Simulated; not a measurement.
**Single-point calculation, with input and output: Zr15MoS48 (charge +1) (part 2 of 2)**

Continued. System: Zr15MoS48 (defect cell, 64 atoms in the cell, total charge +1). Method: DFT PBE, scalar-relativistic, plane waves, PAW, spin-polarised; cutoff 420 eV, 1×1×1 k-mesh, Gaussian smearing of 0.05 eV, collinear spins. The structure derives from a Materials Project entry.

**Output, continued**
```
--- Forces (eV/Å), atoms counted from 1 ---
  atom   1  Mo     0.00215125     0.02228987     0.11597807
  atom   2  Zr     0.00848402     0.00512396     0.05308854
  atom   3  Zr     0.00907635     0.73542558     0.16224419
  atom   4  Zr     0.04687812     0.00387560     0.04973090
  atom   5  Zr     0.00320694    -0.00082671     0.12261987
  atom   6  Zr     0.00499432    -0.00275182     0.06277251
  atom   7  Zr    -0.01706313    -0.76341507     0.14347025
  atom   8  Zr    -0.07668834    -0.00030740     0.05527468
  atom   9  Zr     0.19783675    -0.08377003    -0.05830037
  atom  10  Zr    -0.19422953     0.07564852    -0.03956414
  atom  11  Zr     0.15673901     0.08896578    -0.05804662
  atom  12  Zr    -0.06075921     0.06374313    -0.02410203
  atom  13  Zr     0.04690003     0.04836213    -0.05142021
  atom  14  Zr    -0.04769134    -0.04298168    -0.03094851
  atom  15  Zr     0.04968133    -0.05260499    -0.04925953
  atom  16  Zr    -0.18181978    -0.10484634    -0.04435102
  atom  17  S     -0.11404888    -0.00954500     0.03908561
  atom  18  S      0.04098437    -0.02084375    -0.01839362
  atom  19  S     -0.06276475    -0.01487097     0.03106700
  atom  20  S     -0.00845904    -0.00282322     0.01968955
  atom  21  S     -0.03759480     0.00027407     0.00817929
  atom  22  S      0.02245196     0.01981422    -0.01228712
  atom  23  S     -0.05835402     0.02297847     0.02962586
  atom  24  S      0.01689115    -0.00221145    -0.03956569
  atom  25  S     -0.17879871     0.03330139    -0.18120862
  atom  26  S      0.02389432    -0.01035775     0.00450880
  atom  27  S     -0.18712118    -0.03429824    -0.17603398
  atom  28  S      0.04432712    -0.00166631    -0.00329929
  atom  29  S     -0.08361075    -0.06733118    -0.07221599
  atom  30  S      0.04823588     0.01372285    -0.01441075
  atom  31  S     -0.06823229     0.08201515    -0.06607953
  atom  32  S      0.03199117     0.01073283     0.00129782
  atom  33  S     -0.00254080     0.25650597     0.16881568
  atom  34  S      0.06852374    -0.02162429    -0.01039792
  atom  35  S     -0.01646977    -0.26669526     0.16434191
  atom  36  S     -0.06893298     0.02006379    -0.00770316
  atom  37  S     -0.00626710    -0.12028195     0.02724813
  atom  38  S     -0.07111003    -0.01074035     0.00360093
  atom  39  S     -0.00427475     0.11544077     0.02989262
  atom  40  S      0.07779306     0.01559576     0.00124665
  atom  41  S     -0.08216978    -0.01264068     0.05733404
  atom  42  S      0.08182158    -0.02731998     0.01238388
  atom  43  S     -0.06298498    -0.01156171     0.00476855
  atom  44  S      0.04293056    -0.00009765    -0.00192769
  atom  45  S     -0.03834212     0.00611646     0.00257208
  atom  46  S      0.08248515     0.00675597    -0.00410716
  atom  47  S     -0.08033315     0.01567808     0.01574362
  atom  48  S      0.10771478     0.01888693     0.03318931
  atom  49  S      0.20614207     0.05401696    -0.17112164
  atom  50  S     -0.04962028     0.01197982    -0.00676784
  atom  51  S      0.18254079    -0.04779707    -0.16110185
  atom  52  S     -0.03831202    -0.00248328    -0.00211186
  atom  53  S      0.07131474    -0.06980333    -0.07111954
  atom  54  S     -0.03663952    -0.00240685    -0.00109356
  atom  55  S      0.06895431     0.06722659    -0.06188795
  atom  56  S     -0.05276542    -0.02304631    -0.02364196
  atom  57  S      0.01645602     0.00817411    -0.04221091
  atom  58  S      0.03651538    -0.01904493     0.00857576
  atom  59  S      0.00369668    -0.02027224    -0.01047392
  atom  60  S      0.03311438    -0.00330142     0.00093249
  atom  61  S      0.02833951    -0.00202759     0.02667207
  atom  62  S      0.04473838     0.02279523     0.03917074
  atom  63  S     -0.00795902     0.01918405    -0.01803939
  atom  64  S      0.08814705     0.01189649     0.03802359
  max |Σ_I F_I| component: 4.84e-5 eV/Å
--- Band table (eV) ---
  k-point 0 ↑: bands = ["-54.7145", "-41.7856", "-41.7829", "-41.6756", "-41.6746", "-41.6692", "-41.6627", "-41.6614", "-41.6527", "-41.6473", ... 96 levels left out ..., "-3.2407", "-3.2357", "-2.9918", "-2.9688", "-2.8260", "-2.8016", "1.3057", "1.5179", "1.6189", "1.7559", "1.9213", "1.9549", "2.1319", "2.1697", "2.1789", "2.2065", "2.2466", "2.2511", "2.2841", "2.3408", "2.4148", "2.4959", "2.5583", "2.6035", "2.6356", "2.6540", "2.6888", "2.7272", "2.7898",
      "2.8150", "2.8268", "2.8779", "2.8919", "2.9018", "2.9558", "3.0377", "3.0803", "3.1209", "3.1451", "3.1927", "3.2273", "3.2519", "3.2646", "3.2919", "3.3200", "3.3422", "3.3580", "3.3678", "3.3878", "3.4055", "3.4441", "3.4676", "3.4957", "3.5235", "3.6184", "3.6395", "3.7013", "3.7166", "3.7512", "3.8051", "3.9119", "4.0052", "4.0477", "4.0856", "4.1074", "4.2142", "4.2322", "4.2624", "4.3554",
      "4.3758", "4.3994", "4.4397", "4.4602", "4.4711", "4.5364", "4.5512", "4.5665", "4.5927", "4.6428", "4.6741", "4.6851", "4.7377", "4.9374", "4.9851", "5.0325", "5.0759", "5.0999", "5.2147", "5.2175", "5.2526", "5.2904", "5.2968", "5.3859", "5.4174", "5.4334", "5.4380", "5.4844", "5.4939", "5.5213", "5.6755", "5.6828", "5.7099", "5.7665", "5.7924", "5.8090", "5.8206", "5.8755", "5.9237", "5.9409",
      "5.9799", "6.0052", "6.0701", "6.1051", "6.1359", "6.1446", "6.1973", "6.2053", "6.2230", "6.2819", "6.2891", "6.3593", "6.3698", "6.3982", "6.4151", "6.4413", "6.4800", "6.4916", "6.5556", "6.6012", "6.6106", "6.7037", "6.7418", "6.8443", "6.9215", "7.0079", "8.2883", "8.3968", "8.5458", "8.6038", "8.6122", "8.6828", "8.7768", "8.8584", "9.0331", "9.0637", "9.1473", "9.3843", "9.4529", "9.5238",
      "9.5562", "9.5843", "9.5935", "9.6693", "9.6947", "9.8657", "9.9045", "9.9169", "9.9397", "9.9488", "9.9612", "9.9858", "9.9990", "10.0458", "10.0726", "10.1472", "10.1957", "10.2169", "10.2548", "10.2632", "10.2756", "10.2885", "10.3475", "10.4560", "10.4718", "10.4738", "10.5001", "10.5192", "10.5536", "10.6491", "10.6715", "10.6948", "10.7014", "10.7388", "10.7767", "10.7935", "10.8512", "10.8854", "10.9126", "10.9276",
      "10.9678", "11.0082", "11.0110", "11.0448", "11.0707", "11.0911", "11.0989", "11.1674", "11.2025", "11.2239", "11.3026"]
  k-point 0 ↓: bands = ["-54.2228", "-41.7715", "-41.7695", "-41.6733", "-41.6681", "-41.6679", "-41.6626", "-41.6612", "-41.6515", "-41.6460", ... 96 levels left out ..., "-3.2406", "-3.2346", "-2.9911", "-2.9686", "-2.8265", "-2.8003", "1.3154", "1.5474", "1.6757", "1.7641", "1.9604", "1.9999", "2.1398", "2.1818", "2.1909", "2.2141", "2.2525", "2.2584", "2.2851", "2.3482", "2.4177", "2.5017", "2.5624", "2.6131", "2.6384", "2.6648", "2.6954", "2.7289", "2.7997",
      "2.8239", "2.8340", "2.8888", "2.9050", "2.9187", "2.9633", "3.0416", "3.0916", "3.1384", "3.1553", "3.2096", "3.2334", "3.2555", "3.2701", "3.2948", "3.3276", "3.3468", "3.3620", "3.3710", "3.3898", "3.4102", "3.4496", "3.4745", "3.4985", "3.5263", "3.6308", "3.6477", "3.7027", "3.7191", "3.7530", "3.8177", "3.9163", "4.0230", "4.0885", "4.1149", "4.1343", "4.2243", "4.2616", "4.2713", "4.3661",
      "4.3845", "4.4084", "4.4542", "4.4706", "4.4828", "4.5510", "4.5549", "4.5757", "4.5993", "4.6501", "4.6767", "4.6866", "4.7410", "4.9575", "5.0081", "5.0386", "5.1009", "5.1053", "5.2225", "5.2264", "5.2743", "5.3016", "5.3072", "5.3895", "5.4242", "5.4372", "5.4411", "5.4886", "5.4980", "5.5235", "5.6919", "5.6985", "5.7152", "5.7780", "5.8056", "5.8184", "5.8330", "5.8892", "5.9349", "5.9510",
      "5.9919", "6.0114", "6.0821", "6.1246", "6.1443", "6.1600", "6.2022", "6.2081", "6.2267", "6.2885", "6.3260", "6.3666", "6.3839", "6.4024", "6.4331", "6.4504", "6.4846", "6.4931", "6.5594", "6.6052", "6.6134", "6.7080", "6.7439", "6.8461", "6.9265", "7.7144", "8.3209", "8.4503", "8.5974", "8.6675", "8.7043", "8.7116", "8.8198", "8.9563", "9.1258", "9.1373", "9.2660", "9.4160", "9.5098", "9.5265",
      "9.5722", "9.5915", "9.6322", "9.6741", "9.7232", "9.8726", "9.9079", "9.9305", "9.9437", "9.9617", "9.9864", "10.0040", "10.0087", "10.0551", "10.0844", "10.1544", "10.2006", "10.2220", "10.2617", "10.2681", "10.2840", "10.2974", "10.3577", "10.4576", "10.4747", "10.4753", "10.5058", "10.5260", "10.5683", "10.6507", "10.6739", "10.6980", "10.7050", "10.7443", "10.7790", "10.7964", "10.8557", "10.8889", "10.9164", "10.9359",
      "10.9697", "11.0118", "11.0182", "11.0525", "11.0728", "11.0959", "11.0995", "11.1692", "11.2061", "11.2274", "11.3062"]
--- Löwdin populations: 64 sites ---
  site symbol       q [e]    m [muB]
     0     Mo     13.4463     0.8199
     1     Zr     11.2667     0.0028
     2     Zr     11.2589     0.0368
     3     Zr     11.2632     0.0007
     4     Zr     11.2393     0.0207
     5     Zr     11.2652     0.0015
     6     Zr     11.2591     0.0393
     7     Zr     11.2634     0.0005
     8     Zr     11.2740     0.0032
     9     Zr     11.2739     0.0039
    10     Zr     11.2731     0.0031
    11     Zr     11.2664     0.0007
    12     Zr     11.2653    -0.0003
    13     Zr     11.2635    -0.0001
    14     Zr     11.2659    -0.0003
    15     Zr     11.2707     0.0030
    16      S      6.0523     0.0056
    17      S      6.0574    -0.0003
    18      S      6.0518    -0.0003
    19      S      6.0565     0.0011
    20      S      6.0585    -0.0000
    21      S      6.0508    -0.0003
    22      S      6.0608     0.0003
    23      S      6.0632     0.0027
    24      S      5.9510     0.0012
    25      S      6.0501    -0.0002
    26      S      5.9507     0.0004
    27      S      6.0668    -0.0003
    28      S      6.0712     0.0003
    29      S      6.0661    -0.0001
    30      S      6.0707     0.0011
    31      S      6.0479    -0.0000
    32      S      6.2809     0.0284
    33      S      6.3643    -0.0005
    34      S      6.2826     0.0273
    35      S      6.3646    -0.0005
    36      S      6.3578     0.0007
    37      S      6.3641    -0.0005
    38      S      6.3583     0.0003
    39      S      6.3642    -0.0004
    40      S      6.3292    -0.0137
    41      S      6.3613     0.0007
    42      S      6.3621     0.0006
    43      S      6.3543    -0.0002
    44      S      6.3557    -0.0004
    45      S      6.3612     0.0006
    46      S      6.3631     0.0006
    47      S      6.3276    -0.0143
    48      S      5.9581    -0.0025
    49      S      6.0767    -0.0001
    50      S      5.9580    -0.0017
    51      S      6.0596     0.0001
    52      S      6.0786    -0.0009
    53      S      6.0583     0.0001
    54      S      6.0798    -0.0013
    55      S      6.0759    -0.0000
    56      S      6.0659     0.0027
    57      S      6.0722     0.0019
    58      S      6.0616    -0.0003
    59      S      6.0733    -0.0001
    60      S      6.0638     0.0014
    61      S      6.0617    -0.0002
    62      S      6.0611    -0.0004
    63      S      6.0646     0.0058
  spilling = 0.007149 (of n_electrons = 481.000000)
--- Bader charges: 64 sites ---
  site symbol  charge [e]  shift [e]    m [muB]
     0     Mo      1.4777     0.0012     0.7592
     1     Zr      2.0287     0.0012     0.0019
     2     Zr      2.0237     0.0012     0.0256
     3     Zr      2.0258     0.0012     0.0003
     4     Zr      2.0344     0.0012     0.0136
     5     Zr      2.0289     0.0012     0.0009
     6     Zr      2.0231     0.0012     0.0270
     7     Zr      2.0258     0.0012     0.0001
     8     Zr      2.0236     0.0013     0.0024
     9     Zr      2.0239     0.0012     0.0025
    10     Zr      2.0235     0.0013     0.0024
    11     Zr      2.0290     0.0012     0.0005
    12     Zr      2.0286     0.0012    -0.0003
    13     Zr      2.0290     0.0012    -0.0001
    14     Zr      2.0286     0.0012    -0.0002
    15     Zr      2.0242     0.0012     0.0023
    16      S     -0.4578     0.0004     0.0057
    17      S     -0.4646     0.0004    -0.0001
    18      S     -0.4536     0.0003    -0.0002
    19      S     -0.4599     0.0004     0.0011
    20      S     -0.4627     0.0004     0.0000
    21      S     -0.4609     0.0004    -0.0002
    22      S     -0.4608     0.0004     0.0009
    23      S     -0.4633     0.0004     0.0036
    24      S     -0.3115     0.0003     0.0134
    25      S     -0.4535     0.0003     0.0001
    26      S     -0.3137     0.0003     0.0123
    27      S     -0.4710     0.0004     0.0000
    28      S     -0.4610     0.0003     0.0027
    29      S     -0.4701     0.0004     0.0000
    30      S     -0.4601     0.0003     0.0034
    31      S     -0.4522     0.0003     0.0000
    32      S     -0.9531     0.0005     0.0460
    33      S     -1.0700     0.0005    -0.0005
    34      S     -0.9539     0.0005     0.0446
    35      S     -1.0705     0.0005    -0.0005
    36      S     -1.0685     0.0005     0.0042
    37      S     -1.0706     0.0005    -0.0006
    38      S     -1.0682     0.0005     0.0039
    39      S     -1.0698     0.0005    -0.0006
    40      S     -0.9696     0.0005    -0.0105
    41      S     -1.0736     0.0005     0.0016
    42      S     -1.0733     0.0005     0.0014
    43      S     -1.0665     0.0005     0.0001
    44      S     -1.0670     0.0005    -0.0001
    45      S     -1.0729     0.0005     0.0014
    46      S     -1.0737     0.0005     0.0014
    47      S     -0.9707     0.0005    -0.0112
    48      S     -0.3176     0.0003     0.0101
    49      S     -0.4727     0.0004     0.0001
    50      S     -0.3143     0.0003     0.0104
    51      S     -0.4554     0.0003     0.0002
    52      S     -0.4614     0.0003     0.0014
    53      S     -0.4543     0.0003     0.0001
    54      S     -0.4634     0.0003     0.0012
    55      S     -0.4715     0.0004     0.0000
    56      S     -0.4623     0.0004     0.0040
    57      S     -0.4643     0.0003     0.0045
    58      S     -0.4640     0.0004    -0.0003
    59      S     -0.4679     0.0004     0.0000
    60      S     -0.4594     0.0004     0.0013
    61      S     -0.4565     0.0003    -0.0001
    62      S     -0.4624     0.0004    -0.0003
    63      S     -0.4630     0.0003     0.0062
  estimated error of the sums over rays = 7.6e-4 e
```

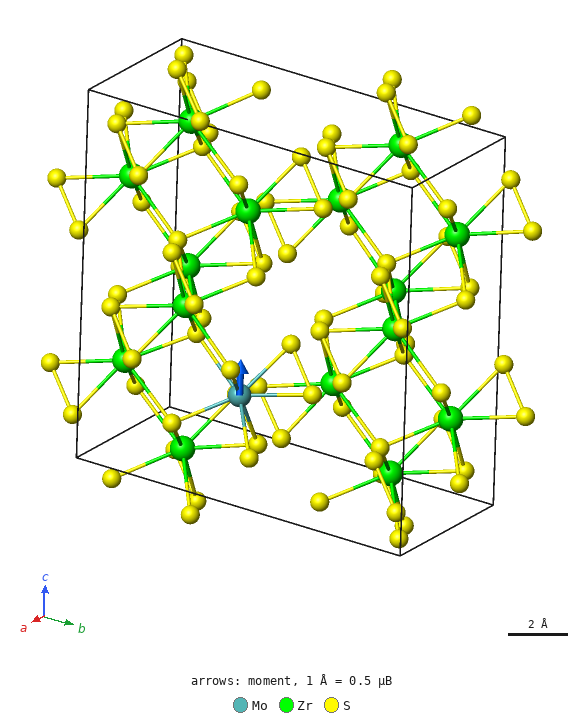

Figure 1. Magnetic moments of the sites as blue arrows (ball-and-stick view of the cell of the calculation, seen slightly off an axis; bonded neighbours outside the cell are drawn too); small moments hardly show. The run is collinear, so the axis drawn is arbitrary. Site moments: Mo1 (0.63 μB). They are counted near the atoms and needn't add up to the moment of the cell. Atoms are counted from 1 in the order of the input.

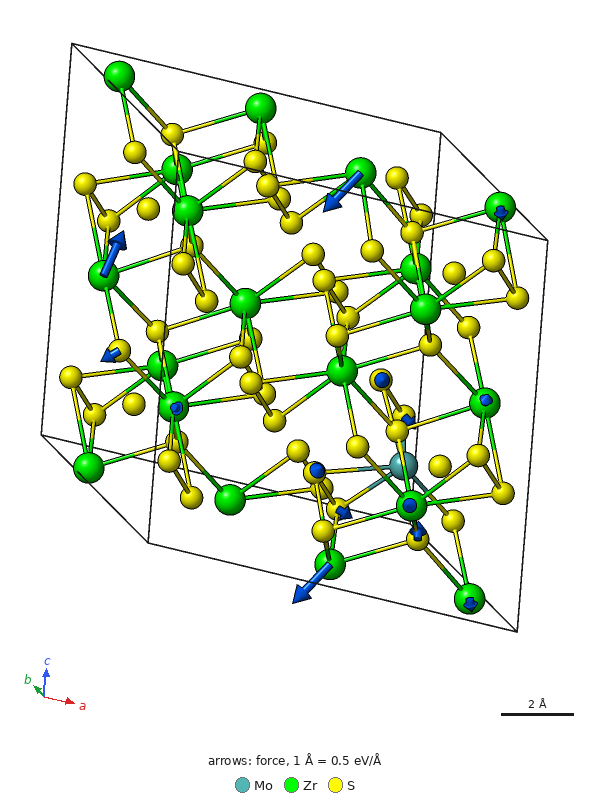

Figure 2. Forces on the atoms as blue arrows (ball-and-stick view of the cell of the calculation, seen slightly off an axis); the smallest are left out. The largest act on Zr7 (0.78 eV/Å); Zr3 (0.75 eV/Å); S35 (0.31 eV/Å); S33 (0.31 eV/Å), among others. Atoms are counted from 1 in the order of the input and aren't labelled in the picture. 

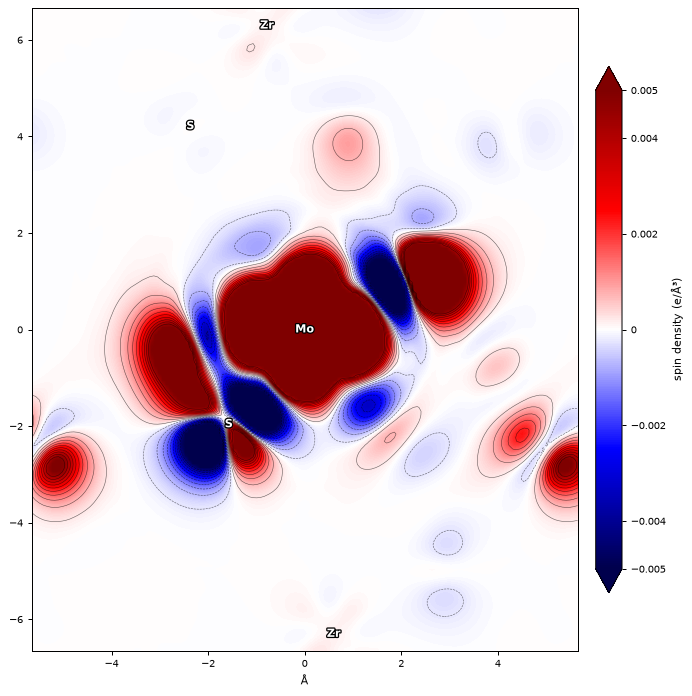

Figure 3. Magnetisation density (up minus down) on the (010) plane of the calculation cell. The largest spin moments sit on Mo: +0.6 μB in one cell of 64 atoms. The cell of the calculation (64 atoms) carries 1.0 μB net. The fields are those of the smooth PAW valence density.

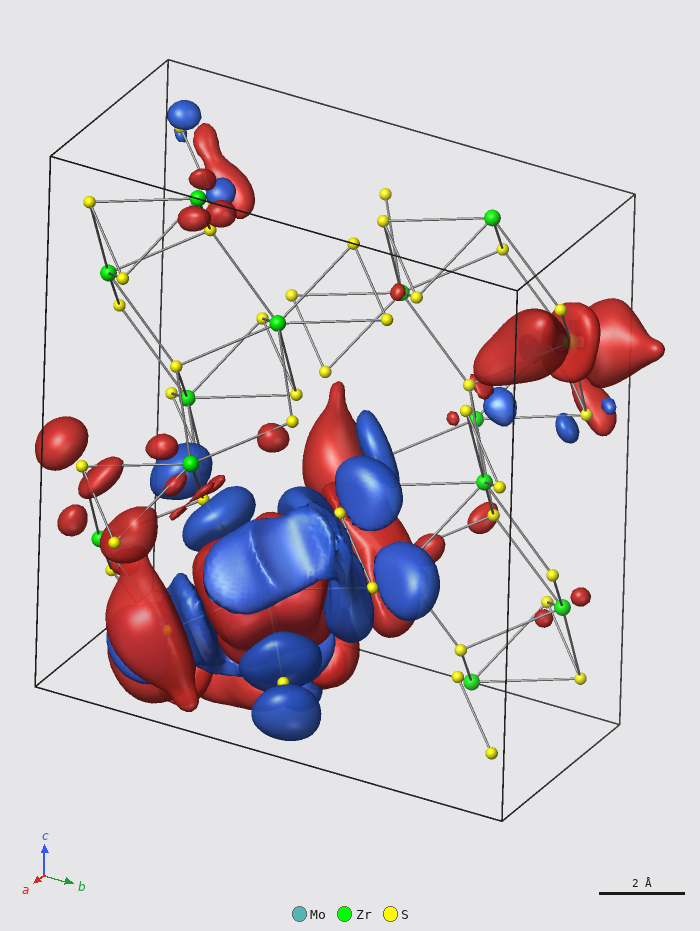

Figure 4. Isosurfaces of the magnetisation density (up minus down) at +0.001 (red) and −0.001 e/Å³ (blue), seen slightly off an axis. Sticks mark near contacts. The outline is the calculation cell. The largest spin moments sit on Mo: +0.6 μB in one cell of 64 atoms. The cell of the calculation (64 atoms) carries 1.0 μB net.

**Summary**

| quantity | value |
| --- | --- |
| outcome | converged |
| electrons treated | 481 |
| free energy | −111095.1535 eV |
| Fermi energy | 7.361 eV |
| gap on the k-point mesh | 0.71 eV |
| net moment of the cell | 1.00 μB |
| integrated absolute moment | 1.35 μB |
| largest force (length of the vector) | 0.777 eV/Å |
| wall time | 1.8 min (CPU time 14 min) |
| peak memory | 2.6 GiB |

**Notes**

Warnings of the run: no lower state was ruled out. The cell is charged and computed with a neutralising background, so its energy and pressure depend on the cell and aren't those of a real crystal. The mesh needn't hold the band edges, so the true gap of this method can differ. The k-point mesh may be coarse for a cell of this size, so the results may not be converged.

Hardware used: 8 threads of Arm Neoverse V1. The host was shared with other jobs. The program was a development build.
